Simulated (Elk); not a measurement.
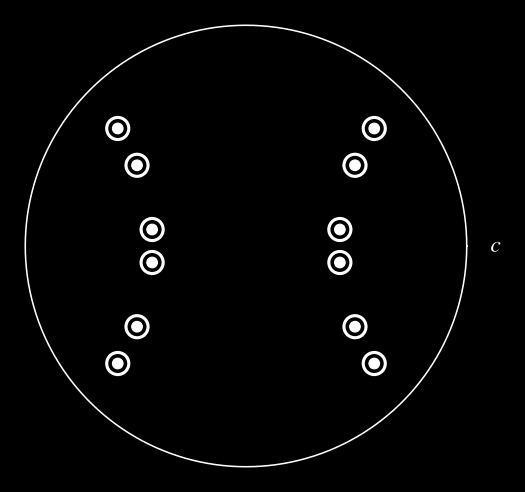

Stereographic projection: filled dots lie in the upper hemisphere, open rings in the lower. The a axis points at the viewer. The poles are all faces of one general form. Computed from the symmetry operations of a computed or model structure of composition Cu.

### Identify the point group and its elements.

6/mmm (D6h), order 24, hexagonal system: one sixfold axis, six twofold axes, seven mirror planes, an inversion centre.

### Can such a crystal be piezoelectric, pyroelectric or chiral?

It is centrosymmetric, so neither piezoelectric nor pyroelectric; it is not chiral.

Time and hardware: the calculation behind this (2 atoms in its input) took 68 s on one thread (processor not recorded).
